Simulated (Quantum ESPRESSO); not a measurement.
# A series of single points on WC

System: WC (P-6m2, 2 atoms in the cell).
Method: Kohn-Sham DFT of a periodic cell, PBE, SSSP 1.3 efficiency PBE, no spin polarisation (Quantum ESPRESSO 7.5).

The 7 runs differ only in the geometry, by an even scaling of the cell at fixed fractional positions. The structure derives from an entry of the Crystallography Open Database.

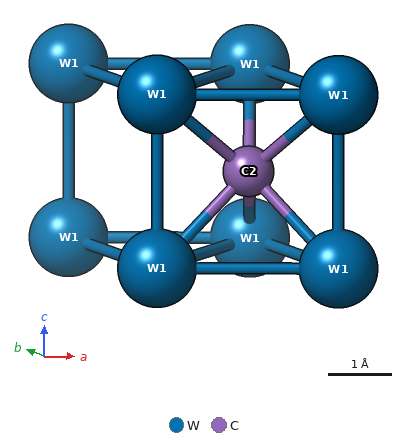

Figure 1. The structure of run 4 (ball-and-stick view of the cell of the calculation, seen at an oblique angle; atoms are numbered from 1 in the order of the input).

### Input of run 4
```
&CONTROL
  calculation = 'scf'
  prefix = 'pwscf'
  outdir = './tmp'
  pseudo_dir = './pseudo'
  tprnfor = .true.
  tstress = .true.
  disk_io = 'nowf'
/
&SYSTEM
  ibrav = 0
  nat = 2
  ntyp = 2
  ecutwfc = 55
  ecutrho = 440
  nbnd = 15
  occupations = 'smearing'
  smearing = 'fd'
  degauss = 0.00367493
/
&ELECTRONS
  conv_thr = 4d-10
  electron_maxstep = 120
  mixing_beta = 0.5
/
ATOMIC_SPECIES
W    183.8400 W_pbe_v1.2.uspp.F.UPF
C     12.0110 C.pbe-n-kjpaw_psl.1.0.0.UPF
CELL_PARAMETERS angstrom
   2.9065000000    0.0000000000    0.0000000000
  -1.4532500000    2.5171028361    0.0000000000
   0.0000000000    0.0000000000    2.8366000000
ATOMIC_POSITIONS crystal
W      0.0000000000    0.0000000000    0.0000000000
C      0.6666666667    0.3333333333    0.5000000000
K_POINTS automatic
10 10 9 0 0 0
```

Command:
```bash
OMP_NUM_THREADS=1 pw.x -in pw.in > pw.out
```

Run 2 differs from it as follows:
```diff
-   2.9065000000    0.0000000000    0.0000000000
-  -1.4532500000    2.5171028361    0.0000000000
-   0.0000000000    0.0000000000    2.8366000000
+   2.8672181576    0.0000000000    0.0000000000
+  -1.4336090788    2.4830837627    0.0000000000
+   0.0000000000    0.0000000000    2.7982628680
```

### Results, with one run withheld

| run | volume per atom (Å³) | free energy per atom, from the lowest run given (meV) | pressure (GPa) |
| --- | --- | --- | --- |
| 1 | 9.754 | 82.61 | 35.74 |
| 2 | 9.961 | ? | ? |
| 3 | 10.169 | 17.26 | 15.16 |
| 4 | 10.376 | 3.23 | 6.38 |
| 5 | 10.584 | 0.00 | −1.52 |
| 6 | 10.791 | 6.50 | −8.65 |
| 7 | 10.999 | 21.76 | −15.06 |

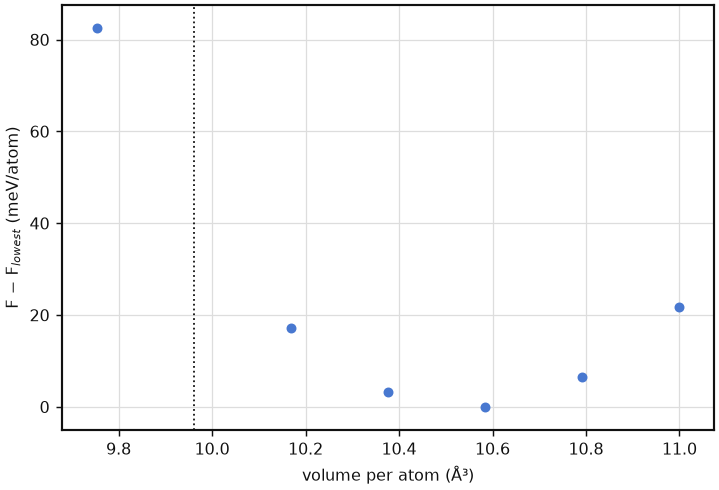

Figure 2. Free energy per atom of the runs given; the dotted line marks run 2.

Estimate the energy of run 2 from the others.

A cubic polynomial in V^(−2/3) (the Birch–Murnaghan form), fitted to the 6 runs given, misses them by at most 0.02 meV per atom. With x = V^(−2/3) − 0.20945 Å⁻², it reads F = 1.347 + 2005.9 x + 6.6778e+05 x² + 5.1258e+05 x³ (meV per atom). At run 2 it gives 43.34 meV per atom, and the run itself gives 43.28. The slope of the fit gives a pressure −dF/dV of 25.08 GPa there, and the run prints 24.91 GPa. The two needn't agree exactly: the fit is approximate, and the printed stress carries an error of its own. The fit has its minimum at 10.546 Å³ per atom, where V d²F/dV² gives 389 GPa. Cell shape and fractional positions are held, so this is the stiffness under even scaling; the relaxed bulk modulus wasn't computed.

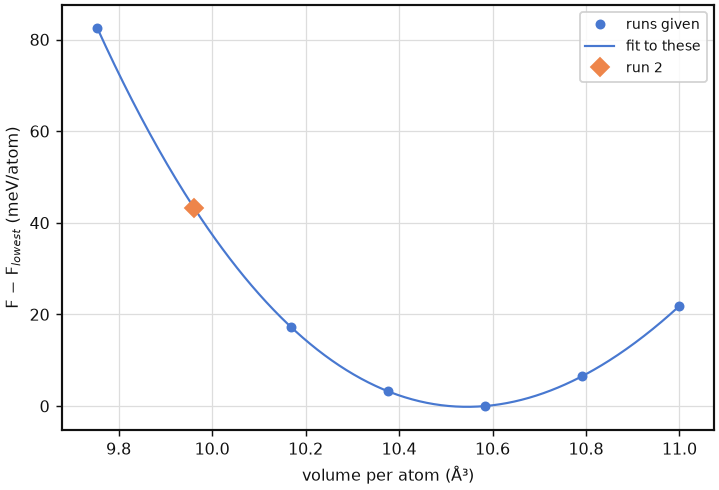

Figure 3. The fit and the withheld run.

### Some lines of the output (run 2)
```
[...]
     number of k points=    70  Fermi-Dirac smearing, width (Ry)=  0.0037
     total energy              =    -177.42046987 Ry
     total energy              =    -177.55889960 Ry
     total energy              =    -177.60005041 Ry
     total energy              =    -177.60046240 Ry
     total energy              =    -177.60046550 Ry
     total energy              =    -177.60046766 Ry
     total energy              =    -177.60046778 Ry
     total energy              =    -177.60046779 Ry
     the Fermi energy is    21.6158 ev
!    total energy              =    -177.60046779 Ry
     The total energy is F=E-TS. E is the sum of the following terms:
     Computing stress (Cartesian axis) and pressure
          total   stress  (Ry/bohr**3)                   (kbar)     P=      249.13
```

Notes on the run: negative rho. Spin–orbit coupling is left out, which matters for W.

Timing: 7 timed runs behind this (PBE single point; inputs of 2 atoms) took 13 to 17 s of wall time each (median 14 s), on one thread of Arm Neoverse V2. The hosts were shared, so the times are rough.
